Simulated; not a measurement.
**CO: density, localisation and related maps**

The calculation's input:

```
crystal:
  lattice:
    - [5.9526445718, 0.0, 0.0]
    - [0.0, 5.9526445718, 0.0]
    - [0.0, 0.0, 5.9526445718]
  atoms:
    - { symbol: C, position: [0.9646486821, 0.9646486821, 0.9646486821] }
    - { symbol: C, position: [0.5353513179, 0.0353513179, 0.4646486821] }
    - { symbol: C, position: [0.4646486821, 0.5353513179, 0.0353513179] }
    - { symbol: C, position: [0.0353513179, 0.4646486821, 0.5353513179] }
    - { symbol: O, position: [0.0745117741, 0.0745117741, 0.0745117741] }
    - { symbol: O, position: [0.4254882259, 0.9254882259, 0.5745117741] }
    - { symbol: O, position: [0.5745117741, 0.4254882259, 0.9254882259] }
    - { symbol: O, position: [0.9254882259, 0.5745117741, 0.4254882259] }
basis:
  ecutwfc: 420
kpoints:
  mp_grid: { grid: [4, 4, 4] }
hamiltonian:
  xc: pbesol
scf:
  occupations: { method: gaussian, width: 0.02 }
output:
  forces: true
  stress: true
  eigenvalues: true
  write_density: true
  write_potential: true
  elf: true
  volumetric_format: npy
relax:
  adjacent_minimum: "off"
  f_tol: 0.005
  max_steps: 80
  cell: { stress_tol: 0.05 }
```

Run with:

```sh
dft run input.yaml --threads 2 --pin off --max-ram 5120MiB --backend cpu --events-out ev --progress --plain --runs-dir out
```

Below, planes, directions and counts refer to the conventional cell (a = 5.95 Å, b = 5.95 Å, c = 5.95 Å, α = 90.00°, β = 90.00°, γ = 90.00°).

The fields are those of the relaxed geometry.

Space group P2₁3.

All numbers below come from an electronic-structure code, DFT PBEsol, scalar-relativistic, plane waves, PAW.

In a PAW calculation such maps are meaningful between the atoms, not at the nuclei.

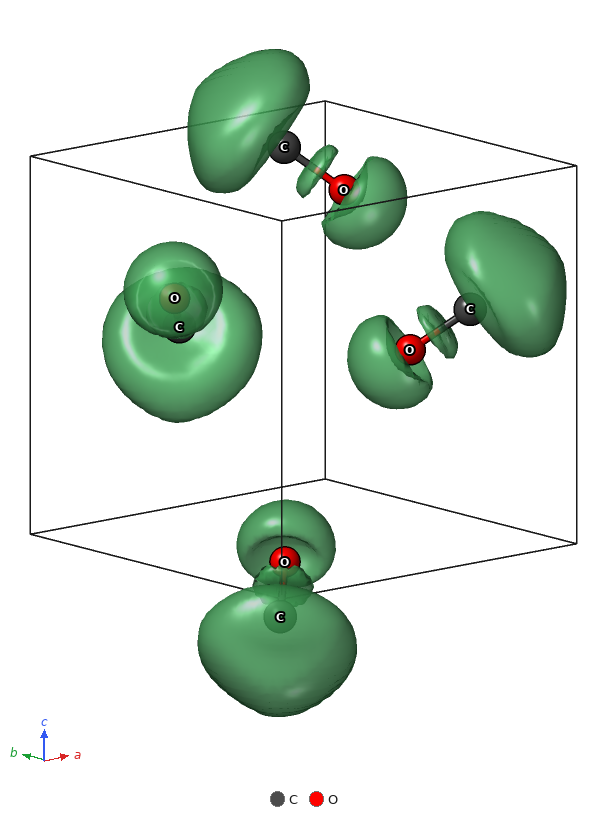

Figure 1. Isosurface of the electron localisation function at 0.8 (green), seen at an oblique angle. Core shells and regions of very low density are left out. Sticks mark near contacts.

### Identify the bonds, lone pairs and shells in this picture.

The ELF exceeds this value in four regions between bonded C–O atoms (shared pairs), four lobes on C, pointing away from the bonds (lone pairs) and four lobes on O, pointing away from the bonds (lone pairs, which may merge into one lobe), counted in one cell of 8 atoms. Regions shared between cells count once. Profiles from the grid: C–O (1.13 Å): the ELF peaks at about 0.85 between the atoms (inside overlapping PAW spheres, so only a guide); a multiple bond.

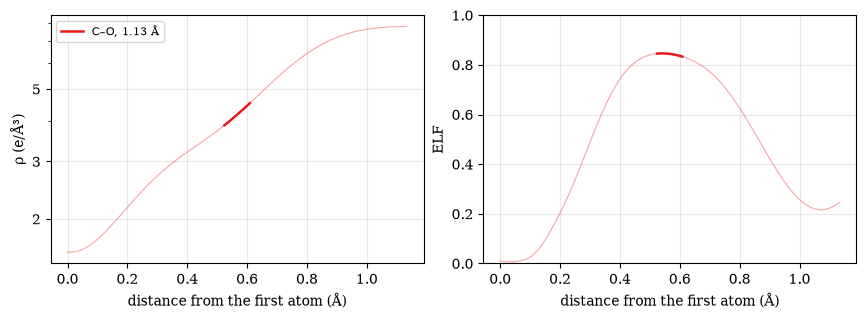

Figure 2. Valence electron density and electron localisation function along straight lines between neighbouring atoms. Thin, pale parts lie inside the atomic spheres.

### What can be read from the curves?

C–O (1.13 Å): ρ is about 4.2 e/Å³ halfway; the ELF peaks at about 0.85 between the atoms (inside overlapping PAW spheres, so only a guide); a multiple bond.

### Does the calculation give a band gap?

It is gapped, with a Kohn–Sham gap of 6.2 eV at the computed k-points, an upper bound to the gap of this method.

A run of the PBEsol cell relaxation behind this (8 atoms in its input) needed 5.1 s of wall time on 2 threads of Arm Neoverse V2, with a peak memory of 0.39 GiB. The host was shared, so the time is rough. The program was a development build.
